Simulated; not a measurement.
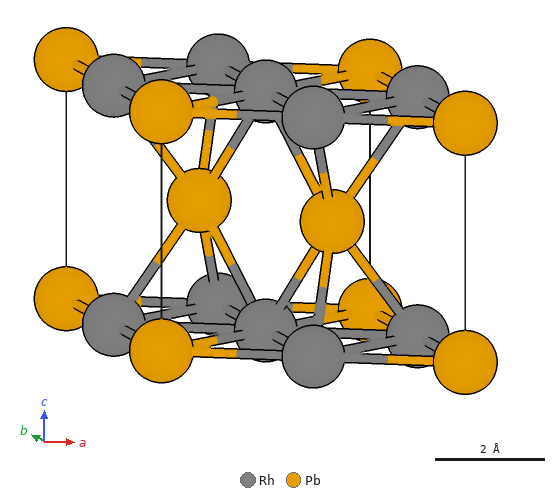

This is crystalline RhPb (set up in P6/mmm). Style: ball-and-stick. Shown: the cell of the calculation, slightly off an axis.

Method: DFT r2SCAN, scalar-relativistic, plane waves, PAW. Settings: plane-wave cutoff 500 eV; k-point mesh 6 × 6 × 8; occupations gaussian; smearing width 0.1 eV; no spin polarisation.

Change: Shear of c along a, +12.0 %, is applied. The cell is then held and the atoms relaxed.

Input file:
```yaml
crystal:
  lattice:
    - [5.704854853, 0.0, 0.0]
    - [-2.8524274265, 4.9405492276, 0.0]
    - [0.5351108584, 0.0, 4.4592571535]
  atoms:
    - { symbol: Rh, position: [0.5, 0.0, 0.0] }
    - { symbol: Rh, position: [0.5, 0.5, 0.0] }
    - { symbol: Rh, position: [0.0, 0.5, 0.0] }
    - { symbol: Pb, position: [0.3340130548, 0.6680261096, 0.5] }
    - { symbol: Pb, position: [0.6659869452, 0.3319738904, 0.5] }
    - { symbol: Pb, position: [0.0, 0.0, 0.0] }
basis:
  ecutwfc: 500
kpoints:
  mp_grid: { grid: [6, 6, 8] }
hamiltonian:
  xc: r2scan
scf:
  occupations: { method: gaussian, width: 0.1 }
output:
  forces: true
  stress: true
  eigenvalues: true
relax:
  adjacent_minimum: "off"
  f_tol: 0.008
  max_steps: 40
```

Command:
```bash
dft run input.yaml --threads 1 --pin off --max-ram 2560MiB --backend cpu --events-out ev --progress --plain --runs-dir out
```

Question: Predict the response.

Answer: The drawn cell changes at constant volume: a = b unchanged at 5.705 Å, c 4.459 → 4.491 Å (+0.7 %), α 90.0° → 93.4°, β 90.0° → 83.2°. The largest moves relative to the cell, 0.016 Å, are those of Pb4 and Pb5. Pb4 goes along [1 2 0]. Rh stays in place. Near-neighbour distances before and after: Pb–Rh 2.772 → 2.649 to 2.923 Å. The space group (tolerance 0.01 Å) goes from P6/mmm (No. 191) to C2/m (No. 12). Energy change: +45.8 meV per atom. Pressure: 0.0 GPa before, 1.1 GPa after. The principal stresses (compression positive) are 7.3 GPa along [2 0 −3], 0.5 GPa along [1 2 0], −4.5 GPa along [1 0 1]. It is metallic before and after.

The changed structure in the same view:

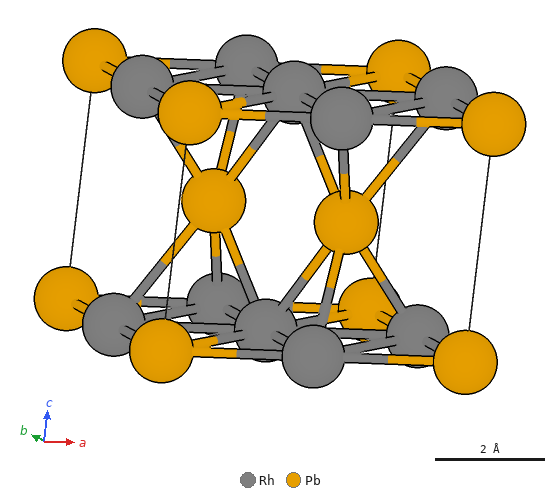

Wall-clock times with 6 atoms in the input, where recorded: r2SCAN single point, 13 s; r2SCAN relaxation, 2 min. They ran on one thread of Intel Xeon 6975P-C (Granite Rapids). The times give a sense of scale, and aren't a controlled comparison. The hosts were shared, so the times are rough. The program was a development build.
